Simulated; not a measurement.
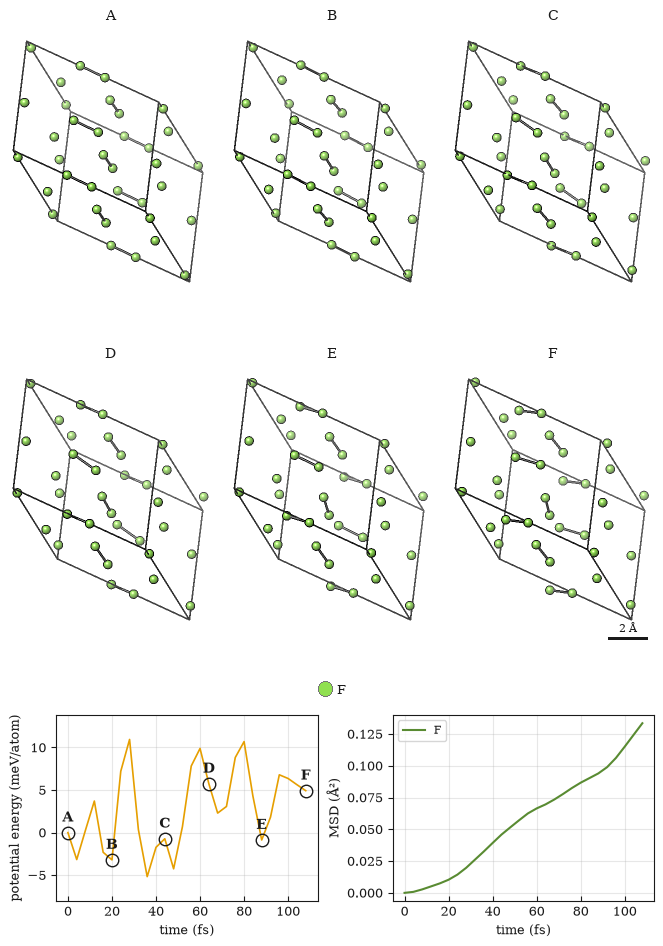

Molecular dynamics of a 16-atom cell of F (set up in Cmce), 108 fs long. Frames (A at 0 fs, B at 20 fs, C at 44 fs, D at 64 fs, E at 88 fs, F at 108 fs) and the history of the run. Style: ball-and-stick. Shown: the simulation cell, from a free direction.

The calculation used an electronic-structure code, DFT PBEsol, scalar-relativistic, plane waves, PAW. Settings: plane-wave cutoff 420 eV; k-point mesh 2 × 2 × 2; Fermi-Dirac smearing 0.0388 eV; volume 1.01 times that of the reference crystal; Langevin thermostat (NVT); set temperature 450 K; time step 4 fs; friction 0.05 per fs.

The input:
```yaml
crystal:
  lattice:
    - [0.0, 4.1977017765, 6.3969079696]
    - [0.0, 4.1977017765, -6.3969079696]
    - [-7.1037585515, -4.1977017765, 0.0]
  atoms:
    - { symbol: F, position: [0.0917355, 0.9957225, 0.0] }
    - { symbol: F, position: [0.0917355, 0.9957225, 0.5] }
    - { symbol: F, position: [0.5917355, 0.4957225, 0.0] }
    - { symbol: F, position: [0.5917355, 0.4957225, 0.5] }
    - { symbol: F, position: [0.5042775, 0.9082645, 1.0] }
    - { symbol: F, position: [0.5042775, 0.9082645, 0.5] }
    - { symbol: F, position: [0.0042775, 0.4082645, 0.0] }
    - { symbol: F, position: [0.0042775, 0.4082645, 0.5] }
    - { symbol: F, position: [0.4957225, 0.0917355, 0.0] }
    - { symbol: F, position: [0.4957225, 0.0917355, 0.5] }
    - { symbol: F, position: [0.9957225, 0.5917355, 1.0] }
    - { symbol: F, position: [0.9957225, 0.5917355, 0.5] }
    - { symbol: F, position: [0.9082645, 0.0042775, 0.0] }
    - { symbol: F, position: [0.9082645, 0.0042775, 0.5] }
    - { symbol: F, position: [0.4082645, 0.5042775, 0.0] }
    - { symbol: F, position: [0.4082645, 0.5042775, 0.5] }
basis:
  ecutwfc: 420
kpoints:
  mp_grid: { grid: [2, 2, 2], shift: [0.5, 0.5, 0.5] }
hamiltonian:
  xc: pbesol
scf:
  occupations: { method: fermi_dirac, width: 0.0388 }
  lower_state_search: "off"
  convergence: { dr2_threshold: 1.0e-07 }
output:
  forces: true
  stress: true
md:
  timestep: 4.0
  n_steps: 27
  ensemble: nvt_langevin
  temperature: 450.0
  initial_velocities: maxwell_boltzmann
  seed: 3991
  friction: 0.05
```

Launched with:
```bash
dft run input.yaml --threads 4 --pin off --max-ram 5120MiB --backend cpu --events-out ev --progress --plain --runs-dir out
```

What happens in this trajectory?

Over the second half the temperature averages 378 K (spread ±73 K). The potential energy in the second half lies on average 5.5 meV per atom above the first frame. The mean pressure there is −0.3 GPa. In the second half of the run the atoms are, in the root-mean-square, this far from where they began (common drift taken out): F 0.30 Å. The heavy atoms stay within a fraction of a molecule's size of their starting places; so short a run doesn't tell a liquid from a solid. The time step of 4 fs is long for the fastest vibrations here (lightest element fluorine).

The PBEsol dynamics run behind this (16 atoms in its input) took 1.7 min on 4 threads (processor not recorded). The program was a development build.
